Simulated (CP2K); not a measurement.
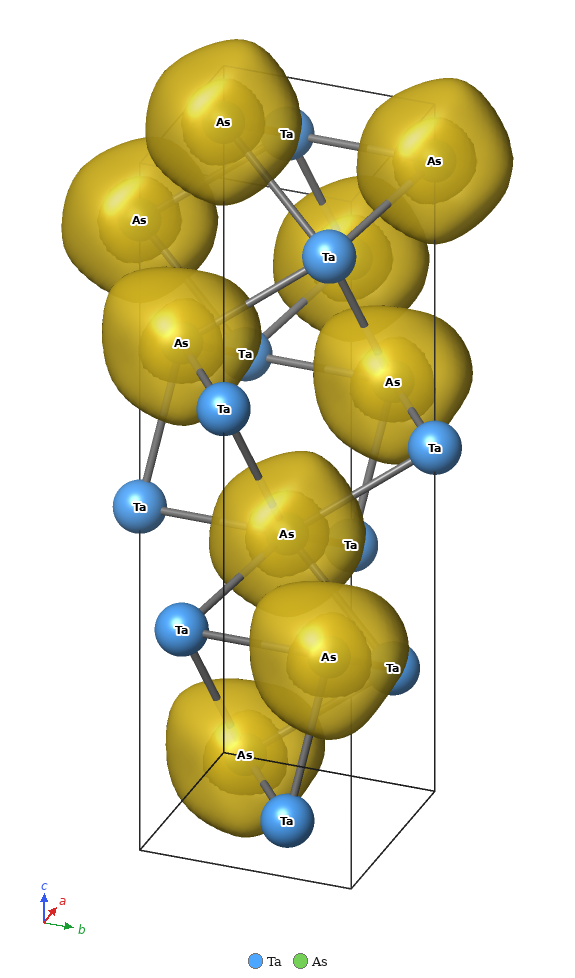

Figure 1: TaAs. Isosurface of the electron localisation function at 0.65 (yellow), seen at an oblique angle. Core shells and regions of very low density are left out. Sticks mark near contacts.

Space group I4₁md; a cell that goes back to a database of computed crystals (as listed there, or changed since), not necessarily the ambient phase; computed pressure about 2 GPa in this cell.

All numbers below come from CP2K 2026.2, Kohn-Sham DFT of a periodic cell, PBE, GTH-PBE with UZH-TZVP basis.

### What do the ELF domains correspond to?

The surface consists of four regions wrapped around As (the valence shell of each), counted in one cell of 8 atoms. Regions shared between cells count once.

Values along some short contacts:
Ta–As (2.61 Å): the ELF is about 0.40 at the midpoint.

The CP2K run behind this (4 atoms in its input) took 34 s on 4 MPI ranks of Arm Neoverse V1. Command: `OMP_NUM_THREADS=1 mpirun -n 4 cp2k.psmp -i taas_charges.inp -o taas_charges.out`. The host was shared, so the time is rough.
